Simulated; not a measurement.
Start from this file.

```
CELL_PARAMETERS angstrom
3.80451 0.00000 0.00000
-1.90225 3.29480 0.00000
0.00000 0.00000 6.30068
ATOMIC_POSITIONS crystal
Ge 0.66667 0.33333 0.06358
Ge 0.33333 0.66667 0.56358
Ge 0.66667 0.33333 0.43642
Ge 0.33333 0.66667 0.93642
```

Describe what this structure looks like.

The element is germanium. The atoms follow space group P6_3/mmc (No. 194); the Bravais lattice is primitive hexagonal. Prototype: hexagonal diamond (lonsdaleite type). The cell holds four atoms. Ge bonds to four Ge in a tetrahedral arrangement at 2.34 to 2.35 Å. The bonds build a three-dimensional framework.

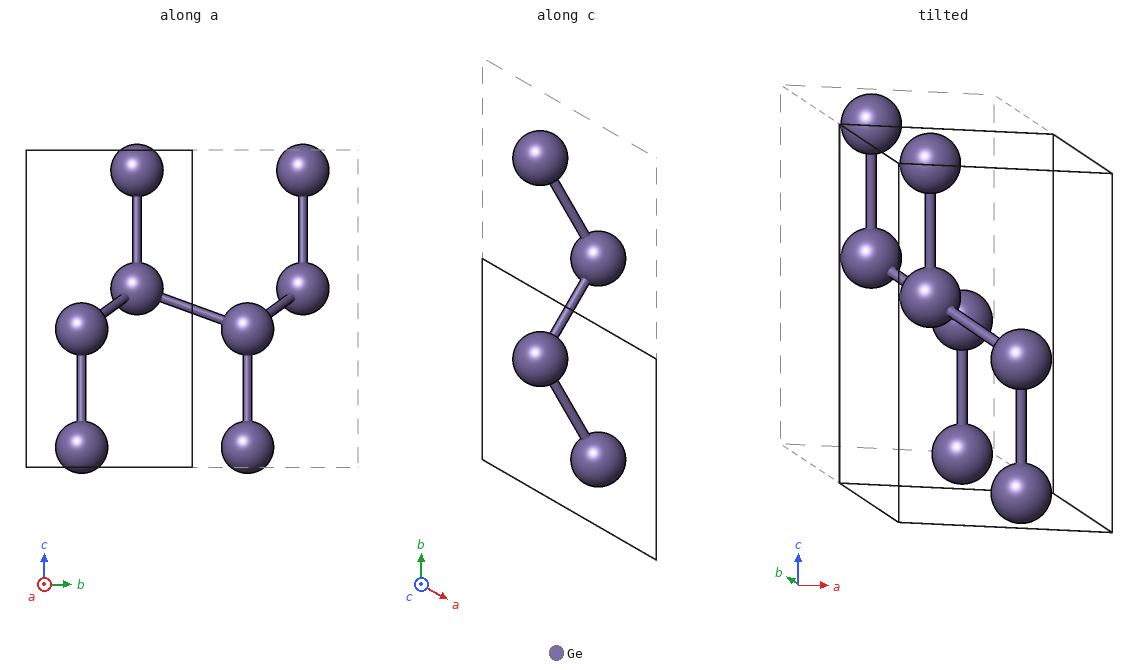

Ball-and-stick drawing of the structure, looking along the a axis, along the c axis and slightly off an axis. Solid lines give the conventional unit cell, repeated here 1×2×1 times. Colours: germanium purple.

The model was built from a structure listed in the Materials Project. The cell was then strained or its atoms displaced on purpose. A calculation with the program used it as input.

The LDA phonon run behind this took 2.1 min of wall time on one thread of AMD EPYC 9R45 (Zen 5), with a peak memory of 2.4 GiB. The command was `dft run input.yaml --threads 1 --pin off --max-ram 3072MiB --backend cpu --events-out ev --progress --plain --runs-dir out`. The host was shared, so the time is rough. The program was a development build.
